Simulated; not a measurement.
System: P, space group Pmna (No. 53).

The given structure:
```
CELL_PARAMETERS angstrom
3.29049 0.00000 0.00000
0.00000 34.85860 0.00000
0.00000 0.00000 4.63613
ATOMIC_POSITIONS crystal
P 0.00000 0.97013 0.59148
P 0.00000 0.02987 0.40852
P 0.50000 0.02987 0.09148
P 0.50000 0.97013 0.90852
```

Calculation: one atom of a crystal moved along a line, all else fixed, by plane-wave density functional theory with PAW datasets, free energies less that of the undisturbed cell; scalar-relativistic. Level: r2SCAN, no spin polarisation.

wave cutoff 500 eV; k mesh 8×1×6; occupations Gaussian; smearing width 0.05 eV; k shift (0, 0, 0) (mesh steps); start relaxed; moved atom 1; direction (−1, 0, 0) (Cartesian unit vector).

Predict the energy change against displacement. The displacement takes the values −0.20, −0.10, 0.00, 0.15 Å.

The energy rises on both sides of the starting structure, which is therefore the lowest of these points. The energy change is 0.2432 eV/cell at displacement −0.20 Å and 0.1367 eV/cell at 0.15 Å; the lowest computed point is at displacement 0.00 Å (0.0000 eV/cell).

```tsv
displacement (Å)	energy change (eV/cell)
-0.20	0.2432
-0.10	0.0607
0.00	0.0000
0.15	0.1367
```

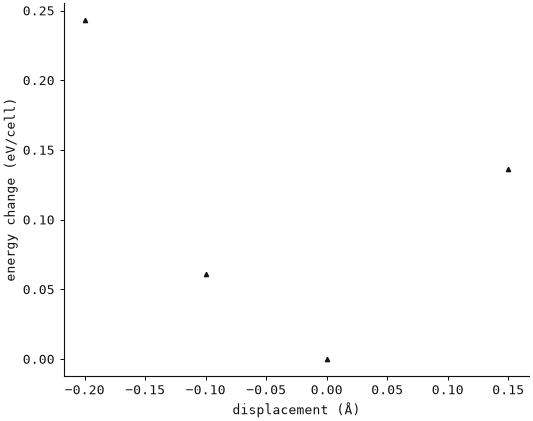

Cost: 4 of the runs behind this (r2SCAN single point; inputs of 4 atoms) took 13 s to 2.1 min of wall time each, on 1 to 2 threads of Arm Neoverse V2 or Intel Xeon at 2.5 GHz (Skylake/Cascade Lake). The hosts were shared, so the times are rough. The program was a development build.
